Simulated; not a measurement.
# A series of single points on ZnSe

System: ZnSe (P2, 8 atoms in the cell).
Method: DFT PBE+D3(BJ), scalar-relativistic, plane waves, PAW, PAW set soft_1, no spin polarisation.

The 5 runs differ only in the geometry, by a shift of atoms along one path in a fixed cell. The shift s is measured from run 3: Zn2 moves along the Cartesian direction (1.00, −0.07, 0.00), and Zn1, Zn3 and Zn4 with it in fixed proportion. The structure derives from a Materials Project entry.

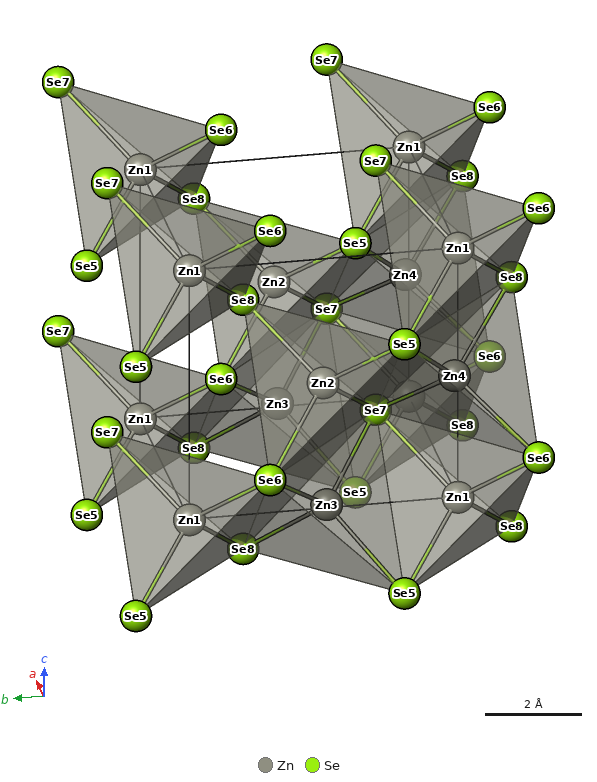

Figure 1. The structure of run 3 (polyhedral view of the cell of the calculation, seen at an oblique angle; polyhedra are completed across the faces of the cell; atoms are numbered from 1 in the order of the input). An atom can appear more than once, as a periodic image.

### Input of run 3
```yaml
crystal:
  lattice:
    - [0.0, 0.0, -5.2092370909]
    - [4.0689269236, 4.0689269236, 0.0]
    - [4.0689269236, -4.0689269236, 0.0]
  atoms:
    - { symbol: Zn, position: [0.0, -0.0013237136, -0.0022598952] }
    - { symbol: Zn, position: [0.0, 0.5013237136, 0.5022598952] }
    - { symbol: Zn, position: [0.0, 0.4880362986, 0.012899883] }
    - { symbol: Zn, position: [0.0, 0.0119637014, 0.487100117] }
    - { symbol: Se, position: [0.7158531487, 0.25, 0.75] }
    - { symbol: Se, position: [0.7158531487, 0.75, 0.25] }
    - { symbol: Se, position: [0.3000416932, 0.25, 0.25] }
    - { symbol: Se, position: [0.2682520094, 0.75, 0.75] }
basis:
  ecutwfc: 520.0
kpoints:
  mp_grid: { grid: [6, 6, 6] }
hamiltonian:
  xc: pbe
  pseudopotentials: { kind: paw, paw: { folder: soft_1 } }
  dispersion: d3bj
scf:
  occupations: { method: gaussian, width: 0.05 }
output:
  forces: true
  stress: true
  eigenvalues: true
```

Command:
```bash
dft run input.yaml --threads 4 --pin off --max-ram 8192MiB --backend cpu --events-out ev --progress --plain --runs-dir out
```

Run 2 differs from it as follows:
```diff
-    - { symbol: Zn, position: [0.0, -0.0013237136, -0.0022598952] }
-    - { symbol: Zn, position: [0.0, 0.5013237136, 0.5022598952] }
-    - { symbol: Zn, position: [0.0, 0.4880362986, 0.012899883] }
-    - { symbol: Zn, position: [0.0, 0.0119637014, 0.487100117] }
+    - { symbol: Zn, position: [0.0, 0.0019981402, 0.0015300494] }
+    - { symbol: Zn, position: [0.0, 0.4980018598, 0.4984699506] }
+    - { symbol: Zn, position: [0.0, 0.4913581523, 0.0091099384] }
+    - { symbol: Zn, position: [0.0, 0.0086418477, 0.4908900616] }
```

### Results, with one run withheld

| run | shift s of Zn2 (Å) | free energy per atom, from the lowest run given (meV) | pressure (GPa) | gap on the mesh (eV) | force along the path (eV/Å) |
| --- | --- | --- | --- | --- | --- |
| 1 | −0.0580 | 0.00 | −0.01 | 1.57 | 0.000 |
| 2 | −0.0290 | ? | ? | ? | ? |
| 3 | 0.0000 | 2.40 | 0.08 | 1.56 | −0.666 |
| 4 | 0.0580 | 9.76 | 0.33 | 1.56 | −1.375 |
| 5 | 0.0870 | 15.43 | 0.52 | 1.55 | −1.759 |

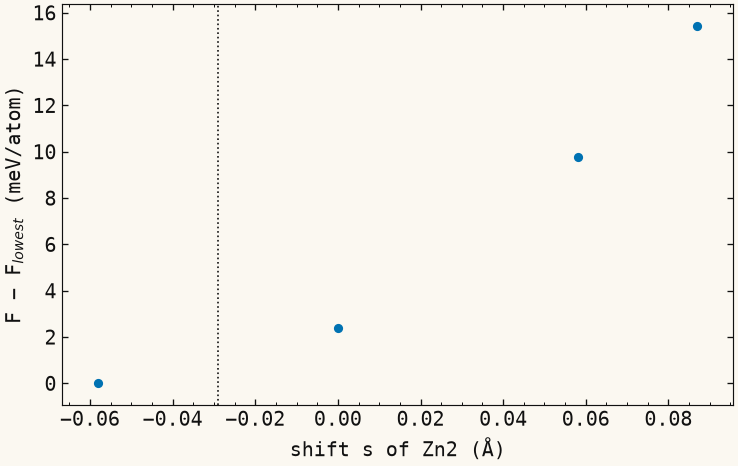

Figure 2. Free energy per atom of the runs given; the dotted line marks run 2.

Fit the runs given and predict run 2.

A quadratic polynomial in the coordinate, fitted to the 4 runs given, misses them by at most 0.04 meV per atom. With x = s − 0.0217, it reads F = 4.5596 + 117.04 x + 751.98 x² (meV per atom). At run 2 it gives 0.56 meV per atom, and the run itself gives 0.60. The slope of the fit gives a force −dF/ds of −0.326 eV/Å along the path (summed over the atoms that move), and the printed forces give −0.330 eV/Å. The fit has its minimum at s = −0.0561 Å.

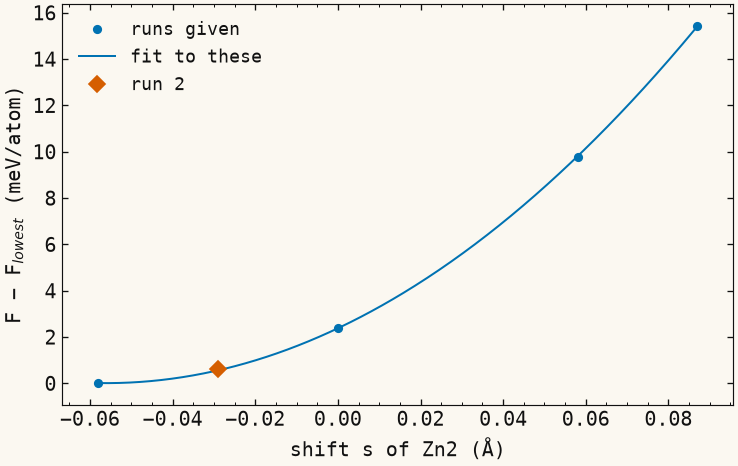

Figure 3. The fit and the withheld run.

### Output, shortened to warnings, some set-up lines, iterations and results (run 2)
```
Basis set: ecut = 520 eV, 4639 PW (Γ), exchange–correlation on 80×90×90 points (8 copies of the dense FFT grid, shifted against one another)
Symmetry: 2 space group operations
k-points: 80 of 216 (time reversal used)
Initial density: superposition of atomic densities (chi_scale 0.1, normalization cell, long waves kept (reshape's long-wave potential 0.08 eV rms))
[...]
SCF iter   1: F=—  HF=-35161.592739 eV  |F-HF|=—  |Δ(HF+E_count)|=         —  Δρ=6.72e-2  dr2=7.81e0  ethr=3.10e-3  ⟨swp⟩=6.9  Hψ=23060  notcnv=0  defer=32
SCF iter   2: F=—  HF=-35159.701702 eV  |F-HF|=—  |Δ(HF+E_count)|=    1.89e0  Δρ=1.78e-2  dr2=7.60e-1  ethr=3.10e-3  ⟨swp⟩=3.0  Hψ=9744  notcnv=0  defer=498
SCF iter   3: F=—  HF=-35159.398661 eV  |F-HF|=—  |Δ(HF+E_count)|=   3.03e-1  Δρ=1.31e-2  dr2=2.70e-1  ethr=6.78e-4  ⟨swp⟩=2.1  Hψ=8547  notcnv=0  defer=258
SCF iter   4: F=—  HF=-35159.351801 eV  |F-HF|=—  |Δ(HF+E_count)|=   4.69e-2  Δρ=5.54e-3  dr2=3.66e-2  ethr=2.41e-4  ⟨swp⟩=3.0  Hψ=8798  notcnv=0  defer=268
SCF iter   5: F=—  HF=-35159.363986 eV  |F-HF|=—  |Δ(HF+E_count)|=   1.22e-2  Δρ=1.15e-3  dr2=2.19e-3  ethr=3.27e-5  ⟨swp⟩=2.0  Hψ=8519  notcnv=0  defer=268
SCF iter   6: F=—  HF=-35159.363287 eV  |F-HF|=—  |Δ(HF+E_count)|=   6.99e-4  Δρ=6.53e-4  dr2=5.58e-4  ethr=1.95e-6  ⟨swp⟩=2.0  Hψ=9412  notcnv=0  defer=268
SCF iter   7: F=—  HF=-35159.363674 eV  |F-HF|=—  |Δ(HF+E_count)|=   3.86e-4  Δρ=2.54e-4  dr2=1.21e-4  ethr=4.98e-7  ⟨swp⟩=2.0  Hψ=9412  notcnv=0  defer=268
SCF iter   8: F=—  HF=-35159.363810 eV  |F-HF|=—  |Δ(HF+E_count)|=   1.36e-4  Δρ=4.79e-5  dr2=3.93e-6  ethr=1.08e-7  ⟨swp⟩=2.0  Hψ=7812  notcnv=0  defer=268
SCF iter   9: F=—  HF=-35159.363789 eV  |F-HF|=—  |Δ(HF+E_count)|=   2.10e-5  Δρ=2.78e-5  dr2=8.26e-7  ethr=3.51e-9  ⟨swp⟩=2.0  Hψ=9412  notcnv=0  defer=268
SCF iter  10: F=—  HF=-35159.363789 eV  |F-HF|=—  |Δ(HF+E_count)|=   1.26e-7  Δρ=1.53e-5  dr2=2.52e-7  ethr=7.37e-10  ⟨swp⟩=2.0  Hψ=9412  notcnv=0  defer=268
SCF iter  11: F=-35159.363789 eV  HF=-35159.363789 eV  |F-HF|=1.57e-8  |Δ(HF+E_count)|=   2.84e-8  Δρ=4.60e-6  dr2=3.50e-8  ethr=8.93e-11  ⟨swp⟩=11.3  Hψ=22924  notcnv=0
SCF 1 converged in 11 iterations: F = -35159.363789 eV  dr2 = 3.50e-8
SCF converged after 11 iterations
Free energy (F): -35159.363789 eV
Harris-Foulkes:  -35159.363789 eV  (|F-HF|=1.57e-8)
Internal energy: -35159.363789 eV  (E = F + TS)
E sigma→0 (E₀):  -35159.363789 eV
Fermi energy:    8.115452 eV
--- Per-component energies (eV) ---
  E_band       = -1489.860119
  E_kinetic    = 1030.356868
  E_local      = -19147.466852  (includes V_loc(G=0)·N_el)
  E_nonlocal   = 1870.244020
  E_hartree    = 8881.585812
  E_xc         = -653.763008
  E_vxc        = -565.131969  (∫ρ·V_xc dr)
  E_paw        = -16115.733043  (= ΣΔE_a)
  E_vpaw       = -2441.030469  (= ΣTr[D̂ρ^β])
  E_aug_tail   = 0.000359  (compensation charges beyond the density's cutoff)
  E_ewald      = -11021.884847
  E_disp       = -2.703098  (pairwise vdW)
  E_smearing   = -0.000000  (= −TS)
  E_closure    = 0.000000  (closes the sum)
  Σ components = -35159.363789   (vs F -35159.363789, Δ=0.00e0)
--- Forces (eV/Å), atoms counted from 1 ---
  atom   1  Zn    -0.07301918    -0.00540256     0.00720112
  atom   2  Zn     0.07301918     0.00540256     0.00720112
  atom   3  Zn    -0.00539941     0.23771743    -0.00701098
  atom   4  Zn     0.00539941    -0.23771743    -0.00701098
  atom   5  Se     0.00000000     0.00000000    -0.00008947
  atom   6  Se     0.00000000     0.00000000    -0.00015123
  atom   7  Se     0.00000000     0.00000000     0.35657624
  atom   8  Se    -0.00000000     0.00000000    -0.35670788
  max |Σ_I F_I| component: 7.95e-6 eV/Å
--- Stress (GPa, compression-positive) ---
        0.074849       0.000840      -0.000000
        0.000840       0.013176      -0.000000
       -0.000000      -0.000000      -0.045070
  P = ⅓ Tr σ = 0.0143 GPa (0.143 kbar)
```

Time and hardware: 5 timed runs behind this (PBE+D3(BJ) single point; inputs of 8 atoms) took 6 to 11 s of wall time each (median 9.6 s), on 4 threads of AMD EPYC 9R45 (Zen 5). The hosts were shared, so the times are rough. The program was a development build.
